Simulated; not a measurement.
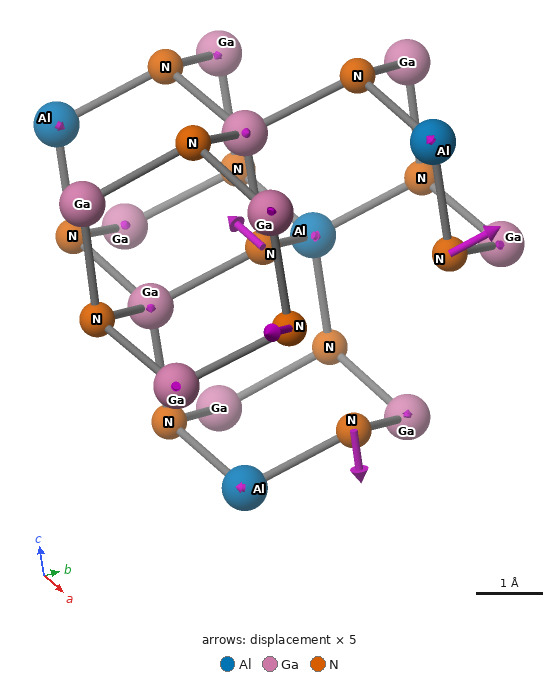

This is a relaxation of a defect cell of composition Al₄Ga₁₁N₁₆. The starting structure is drawn; purple arrows show the displacements, magnified 5 times.

Style: ball-and-stick. Shown: the atoms within 4.2 Å of the atom that moves most (axes of the cell of the calculation (origin shifted)), slightly off an axis.

Case: Ga vacancy (site c), charge +0, atoms relaxed at the host's cell.

These are results of DFT PBEsol, scalar-relativistic, plane waves, PAW, not measurements.

Input file:
```yaml
crystal:
  lattice:
    - [-4.4676279237, 4.4676279237, 4.4676279237]
    - [4.4676279237, -4.4676279237, 4.4676279237]
    - [4.4676279237, 4.4676279237, -4.4676279237]
  atoms:
    - { symbol: Al, position: [0.0, 0.5, 0.5] }
    - { symbol: Al, position: [0.5, 0.0, 0.5] }
    - { symbol: Al, position: [0.5, 0.5, 0.0] }
    - { symbol: Al, position: [0.0, 0.0, 0.0] }
    - { symbol: Ga, position: [0.75, 0.75, 0.5] }
    - { symbol: Ga, position: [0.75, 0.25, 0.0] }
    - { symbol: Ga, position: [0.25, 0.75, 0.0] }
    - { symbol: Ga, position: [0.25, 0.5, 0.25] }
    - { symbol: Ga, position: [0.75, 0.0, 0.25] }
    - { symbol: Ga, position: [0.75, 0.5, 0.75] }
    - { symbol: Ga, position: [0.25, 0.0, 0.75] }
    - { symbol: Ga, position: [0.5, 0.75, 0.75] }
    - { symbol: Ga, position: [0.0, 0.25, 0.75] }
    - { symbol: Ga, position: [0.0, 0.75, 0.25] }
    - { symbol: Ga, position: [0.5, 0.25, 0.25] }
    - { symbol: "N", position: [0.5, 0.5, 0.7550309213], spin: 0.25 }
    - { symbol: "N", position: [0.0, 0.0, 0.7550309213] }
    - { symbol: "N", position: [0.0, 0.5, 0.2550309213] }
    - { symbol: "N", position: [0.5, 0.0, 0.2550309213] }
    - { symbol: "N", position: [0.5, 0.7550309213, 0.5] }
    - { symbol: "N", position: [0.0, 0.2550309213, 0.5], spin: 0.25 }
    - { symbol: "N", position: [0.0, 0.7550309213, 0.0] }
    - { symbol: "N", position: [0.5, 0.2550309213, 0.0] }
    - { symbol: "N", position: [0.7550309213, 0.5, 0.5] }
    - { symbol: "N", position: [0.2550309213, 0.0, 0.5], spin: 0.25 }
    - { symbol: "N", position: [0.2550309213, 0.5, 0.0] }
    - { symbol: "N", position: [0.7550309213, 0.0, 0.0] }
    - { symbol: "N", position: [0.2449690787, 0.2449690787, 0.2449690787], spin: 0.25 }
    - { symbol: "N", position: [0.7449690787, 0.7449690787, 0.2449690787] }
    - { symbol: "N", position: [0.7449690787, 0.2449690787, 0.7449690787] }
    - { symbol: "N", position: [0.2449690787, 0.7449690787, 0.7449690787] }
  host:
    lattice:
      - [4.4676279237, 0.0, 0.0]
      - [0.0, 4.4676279237, 0.0]
      - [0.0, 0.0, 4.4676279237]
    atoms:
      - { symbol: Al, position: [0.0, 0.0, 0.0] }
      - { symbol: Ga, position: [0.5, 0.5, 0.0] }
      - { symbol: Ga, position: [0.5, 0.0, 0.5] }
      - { symbol: Ga, position: [0.0, 0.5, 0.5] }
      - { symbol: "N", position: [0.7550309213, 0.7550309213, 0.2449690787] }
      - { symbol: "N", position: [0.7550309213, 0.2449690787, 0.7550309213] }
      - { symbol: "N", position: [0.2449690787, 0.7550309213, 0.7550309213] }
      - { symbol: "N", position: [0.2449690787, 0.2449690787, 0.2449690787] }
basis:
  ecutwfc: 420
  xc_grid: 2
kpoints:
  mp_grid: { grid: [2, 2, 2], shift: [0.5, 0.5, 0.5] }
hamiltonian:
  xc: pbesol
scf:
  occupations: { method: gaussian, width: 0.01 }
output:
  forces: true
  stress: false
  eigenvalues: true
  populations: true
  charged_corrections:
    defect_position: [0.25, 0.25, 0.5]
    epsilon: [[9.9239, 0.0, 0.0], [0.0, 9.9239, 0.0], [0.0, 0.0, 9.9239]]
  write_density: true
  write_potential: true
  elf: true
  volumetric_format: npy
magnetization:
  spin_polarized: true
relax:
  adjacent_minimum: "off"
  f_tol: 0.025
  max_steps: 45
```

Run as
```bash
dft run input.yaml --threads 4 --pin off --max-ram 10240MiB --backend cpu --events-out ev --progress --plain --runs-dir out
```

Which element moves most?

Answer. Nitrogen: up to 0.18 Å, against 0.03 Å for aluminium.

Describe the change and its energy.

Answer. After 4 geometry steps the energy has fallen by 0.462 eV per cell of the calculation. The largest force component goes from 0.77 to 0.0024 eV/Å. The largest moves, 0.18 Å, are those of N16, N21, N25 and N28. N21 goes along −a. By element the largest moves are N 0.18 Å, Al 0.03 Å, Ga 0.02 Å. The cell doesn't change. Some distances before and after: Ga10–N16 1.948 → 1.908 Å, Al1–N21 1.896 → 1.868 Å, Ga11–N31 1.948 → 1.961 Å, Al1–N18 1.896 → 1.886 Å. Among the angles between lasting bonds that change: N21–Al1–N24 109.5° → 103.1°, N21–Ga13–N30 108.4° → 102.4°, Al1–N21–Ga9 110.6° → 115.7°.

Limits of the set-up: the periodic images lie only 7.7 Å apart, so the values are limited by the cell's size.

The PBEsol relaxation behind this (31 atoms in its input) took 65 s of wall time on 4 threads of Intel Xeon Platinum 8259CL (Skylake/Cascade Lake), with a peak memory of 1.4 GiB. The machine was shared, so the time is rough. The program was a development build.
